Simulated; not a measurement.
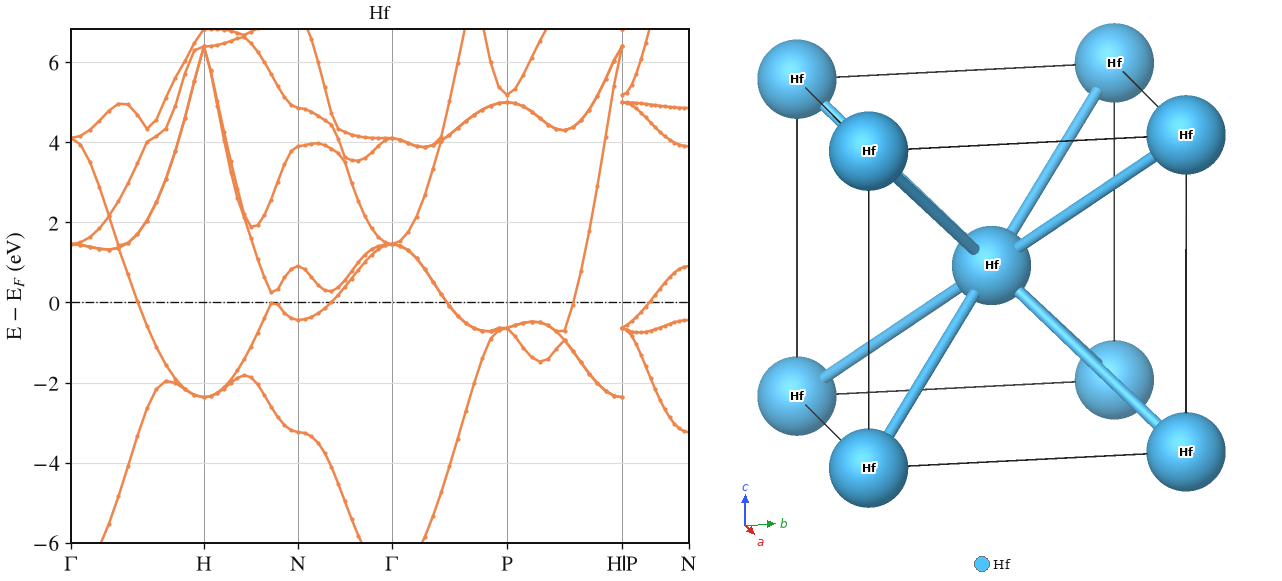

Band structure, beside the structure. Energies are counted from the Fermi level.

System: bcc Hf, space group Im-3m, 1 atom in the primitive cell; cubic a = 3.610 Å.

Level of theory: PBEsol, built-in PAW, no spin polarisation, no spin-orbit coupling, 10×10×10 k mesh, 420 eV cutoff, Fermi-Dirac smearing of 0.05 eV.

**Metal, semiconductor or insulator?**

A metal: bands cross the Fermi level along this path.

**Which levels at N lie nearest to the Fermi level?**

At N the nearest levels lie 0.44 eV below and 0.91 eV above the Fermi level.

Spin-orbit coupling is left out, which matters for Hf. The PAW data sets were made with another functional. The cell is at −9 GPa in this functional. This isn't the form of Hf at room conditions, which is hcp. Bands are joined in order of energy, so crossings between the computed points show as kinks or gaps.

Cost: the PBEsol band structure behind this needed 1.6 s (wall time) on 2 threads of Arm Neoverse V2, with a peak memory of 0.3 GiB. The host was shared with other jobs. The program was a development build.
